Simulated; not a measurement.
System: BePd, space group Pm-3m (No. 221).

Structure:
```yaml
crystal:
  lattice:
    - [2.81300, 0.00000, 0.00000]
    - [0.00000, 2.81300, 0.00000]
    - [0.00000, 0.00000, 2.81300]
  atoms:
    - { symbol: Be, position: [0.00000, 0.00000, 0.00000] }
    - { symbol: Pd, position: [0.50000, 0.50000, 0.50000] }
```

How it was computed, with an electronic-structure code: all atoms of one element of a crystal moved along a line, all else fixed, by plane-wave density functional theory with PAW datasets, free energies less that of the undisturbed cell; scalar-relativistic. Level: PBEsol, no spin polarisation.

wave cutoff 420 eV; k mesh 16×16×16; occupations Gaussian; smearing width 0.15 eV; k shift (0, 0, 0) (mesh steps); start as given; moved element Pd; direction (1, 0, 0) (Cartesian unit vector).

The points at displacement −0.15, −0.05, 0.1 and 0.2 follow from computed ones by symmetry.

Describe the result: the energy change and force along the direction (sum over moved atoms) against displacement. The displacement takes the values −0.200, −0.150, −0.100, −0.050, 0.000, 0.025, 0.050, 0.075, 0.100, 0.125, 0.150, 0.175, 0.200 Å.

The energy rises on both sides of the starting structure, which is therefore the lowest of these points. The energy change is 0.0824 eV/cell at displacement −0.200 Å and 0.0824 eV/cell at 0.200 Å; the lowest computed point is at displacement 0.000 Å (0.0000 eV/cell). The force along the direction (sum over moved atoms) falls from 0.83 eV/Å at displacement −0.200 Å to −0.83 eV/Å at 0.200 Å, and changes sign near 0.000 Å. The harmonic force constant k (E = k x²/2 near the start) is 4.11 eV/Å².

```json
{"displacement (Å)": "-0.200", "energy change (eV/cell)": "0.0824", "force along the direction (sum over moved atoms) (eV/Å)": "0.83"}
{"displacement (Å)": "-0.150", "energy change (eV/cell)": "0.0463", "force along the direction (sum over moved atoms) (eV/Å)": "0.62"}
{"displacement (Å)": "-0.100", "energy change (eV/cell)": "0.0206", "force along the direction (sum over moved atoms) (eV/Å)": "0.41"}
{"displacement (Å)": "-0.050", "energy change (eV/cell)": "0.0051", "force along the direction (sum over moved atoms) (eV/Å)": "0.21"}
{"displacement (Å)": "0.000", "energy change (eV/cell)": "0.0000", "force along the direction (sum over moved atoms) (eV/Å)": "0.00"}
{"displacement (Å)": "0.025", "energy change (eV/cell)": "0.0013", "force along the direction (sum over moved atoms) (eV/Å)": "-0.10"}
{"displacement (Å)": "0.050", "energy change (eV/cell)": "0.0051", "force along the direction (sum over moved atoms) (eV/Å)": "-0.21"}
{"displacement (Å)": "0.075", "energy change (eV/cell)": "0.0116", "force along the direction (sum over moved atoms) (eV/Å)": "-0.31"}
{"displacement (Å)": "0.100", "energy change (eV/cell)": "0.0206", "force along the direction (sum over moved atoms) (eV/Å)": "-0.41"}
{"displacement (Å)": "0.125", "energy change (eV/cell)": "0.0321", "force along the direction (sum over moved atoms) (eV/Å)": "-0.51"}
{"displacement (Å)": "0.150", "energy change (eV/cell)": "0.0463", "force along the direction (sum over moved atoms) (eV/Å)": "-0.62"}
{"displacement (Å)": "0.175", "energy change (eV/cell)": "0.0630", "force along the direction (sum over moved atoms) (eV/Å)": "-0.72"}
{"displacement (Å)": "0.200", "energy change (eV/cell)": "0.0824", "force along the direction (sum over moved atoms) (eV/Å)": "-0.83"}
```

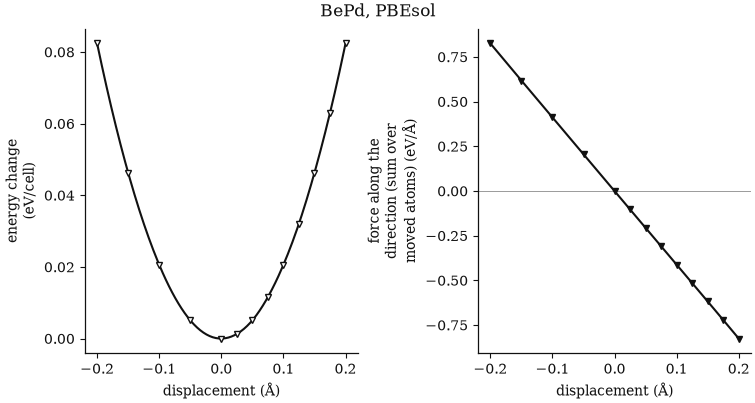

Note: reference crystal is not relaxed.

Timing: 9 of the runs behind this (PBEsol single point; inputs of 2 atoms) took 2.8 to 11 s of wall time each (median 11 s), on one thread of Arm Neoverse V2. Launch command: `dft run input.yaml --threads 1 --pin off --max-ram 2560MiB --backend cpu --events-out ev --progress --plain --runs-dir out`. The hosts were shared, and the program was a development build.
